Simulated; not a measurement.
# RbHO: what the fields show

```
Rb H O
1.0
     4.11925    0.00000   -0.01518
     0.04480    0.00000   10.83713
     0.00000   -4.21986    0.00000
Rb H O
4 4 4
Direct
  0.00000 0.13794 0.23705
  0.50000 0.63794 0.23705
  0.49987 0.36192 0.73705
  0.99987 0.86192 0.73705
  0.99991 0.46565 0.10461
  0.49991 0.96565 0.10461
  0.49996 0.03422 0.60461
  0.99996 0.53422 0.60461
  0.99969 0.39958 0.26031
  0.49969 0.89958 0.26031
  0.50018 0.10029 0.76031
  0.00018 0.60029 0.76031
```

Space group Cmc2₁ (the run itself found P21); a cell that goes back to a database of computed crystals (as listed there, or changed since), not necessarily the ambient phase; started from the database structure prototype, which need not be the ambient phase; not relaxed (largest force 0.8 eV/Å); computed pressure about −2 GPa in this cell.

All numbers below come from an electronic-structure code, DFT, LDA, plane waves, PAW.

Core electrons are frozen (PAW), and the valence fields are smoothed inside the atomic spheres.

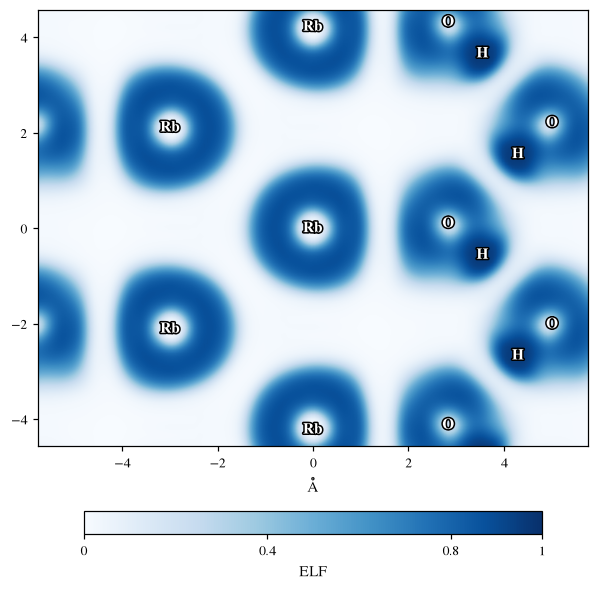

Figure 1. Electron localisation function on the (100) plane of the conventional cell.

> Describe what can be read from this map.

The section cuts through Rb, H and O sites.
O–H (0.97 Å): the ELF climbs to about 0.95 towards the hydrogen, as it does in any bond to H; a covalent bond by its length.
Rb–O (2.84 Å): the ELF is about 0.05 at the midpoint (a closed-shell, largely ionic contact).
The features right at Rb lie inside the PAW spheres, where the map follows smoothed inner orbitals and isn't to be read closely.

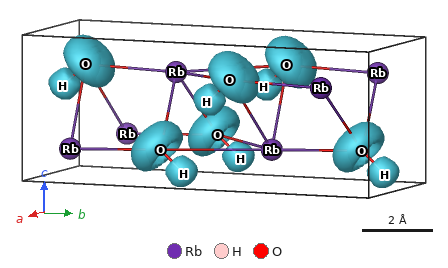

Figure 2. Isosurface of the electron localisation function at 0.8 (cyan), seen slightly off an axis. Core shells and regions of very low density are left out. Sticks mark near contacts.

> Where are the electrons localised?

The surface consists of four regions around hydrogen nuclei and four regions wrapped around O (the valence shell of each), counted in one cell of 12 atoms. Regions shared between cells count once.

> Metal or insulator at this level of theory?

It is gapped, with a Kohn–Sham gap of 3.4 eV at the computed k-points, an upper bound to the gap of this method.

Run time: the LDA single point behind this (6 atoms in its input) took 3.1 s on 4 threads of Intel Xeon 6975P-C (Granite Rapids), with a peak memory of 0.48 GiB. Command: `dft run input.yaml --threads 4 --pin off --max-ram 5529MiB --backend cpu --events-out ev --progress --plain --runs-dir out`. The host was shared, and the program was a development build.
